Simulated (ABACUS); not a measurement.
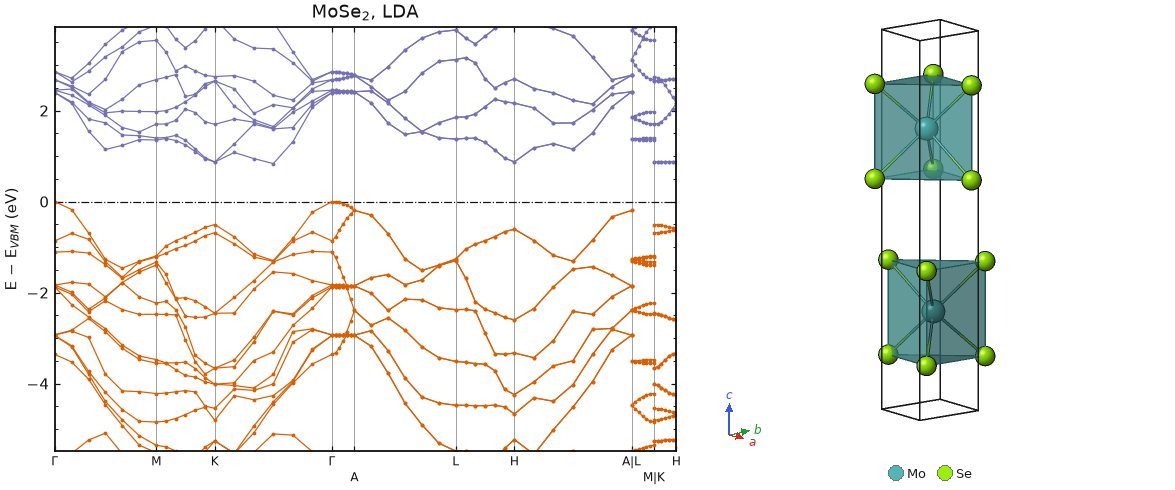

Band structure, beside the structure. Energies are counted from the top of the valence band. The path has few k points, so lines between them are rough.

System: MoSe₂, space group P6_3/mmc, 6 atoms in the cell; a = 3.288 Å, c = 12.900 Å (hexagonal axes).

Method: LDA, PseudoDojo NC SR 0.4.1 LDA stringent, no spin polarisation, no spin-orbit coupling, 1429 eV cutoff, Fermi-Dirac smearing of 0.05 eV (ABACUS).

**Is there a gap? Give its size, its kind and where the band edges lie.**

A semiconductor. The gap along this path is 0.83 eV and indirect, from the valence-band top at Γ to the conduction-band bottom between K and Γ; the smallest direct gap is 1.38 eV, at K. At K the lowest conduction band lies only 0.04 eV higher.

**What are the direct gaps at H, M and A?**

The direct gaps are 1.48 eV at H, 2.55 eV at M and 2.61 eV at A.

**How many bands meet at the valence-band top?**

The top valence level at Γ is a single band, not degenerate (spin aside).

**How much do the top valence band and the lowest conduction band disperse along the path?**

The top valence band spans 1.5 eV and the lowest conduction band 1.6 eV.

The density is read from an earlier self-consistent run, whose mesh may be coarse. The cell's inner coordinates are idealised or old. Spin-orbit coupling is left out, which matters for Mo and Se. LDA, GGA and most meta-GGA functionals understate gaps.

The ABACUS run behind this (6 atoms in its input, one SCF iteration) took 2.8 min (wall time) on 4 MPI ranks of Intel Xeon Platinum 8259CL (Skylake/Cascade Lake). Launch command: `OMP_NUM_THREADS=1 mpirun -np 4 abacus > log`. The host was shared with other jobs, which can slow a run.
